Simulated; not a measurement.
Cell and atoms:

```
CELL_PARAMETERS angstrom
3.70706 0.00000 0.00000
0.00000 3.99592 0.00000
0.00000 0.00000 5.44683
ATOMIC_POSITIONS crystal
Si 0.50000 0.00000 0.75000
Si 0.50000 0.00000 0.25000
Ni 0.00000 0.00000 0.00000
Si 0.00000 0.50000 0.25000
Si 0.00000 0.50000 0.75000
Ni 0.50000 0.50000 0.50000
```

Question: Say what kind of structure these coordinates give.

Answer: The structure is one of Si2Ni. The atoms follow space group Immm (No. 71); the Bravais lattice is body-centred orthorhombic. One cell contains 4 Si, 2 Ni, 6 atoms in all. The polyhedra are NiSi8 cubes; they share edges. The neighbours of Si are four Ni in a tetrahedral arrangement at 2.30 to 2.42 Å. Ni sits among eight Si in a cubic arrangement at 2.30 to 2.42 Å. The bonds build a three-dimensional framework.

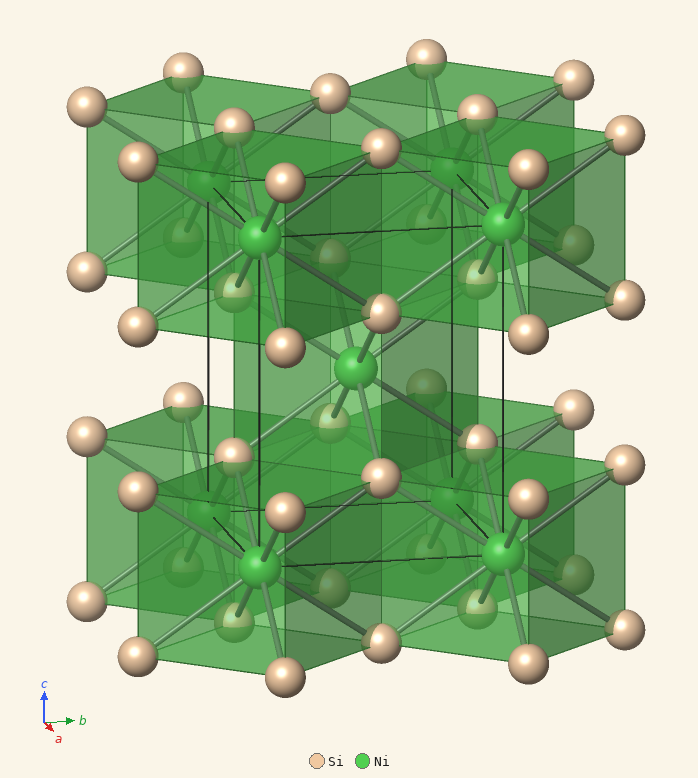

Polyhedral representation of a periodic structure, projected slightly off an axis. The wireframe shows the conventional unit cell. Some atoms of the next cells are drawn as well. Colours: silicon light orange, nickel green.

The model was built from a structure as deposited in the Crystallography Open Database. The cell was then strained or its atoms displaced on purpose. A calculation with the program used it as input.

The PBE single point behind this (3 atoms in its input) took 14 s of wall time on one thread of Intel Xeon Platinum 8488C (Sapphire Rapids), with a peak memory of 0.68 GiB. Command: `dft run input.yaml --threads 1 --pin off --max-ram 2560MiB --backend cpu --events-out ev --progress --plain --runs-dir out`. The host was shared, and the program was a development build.
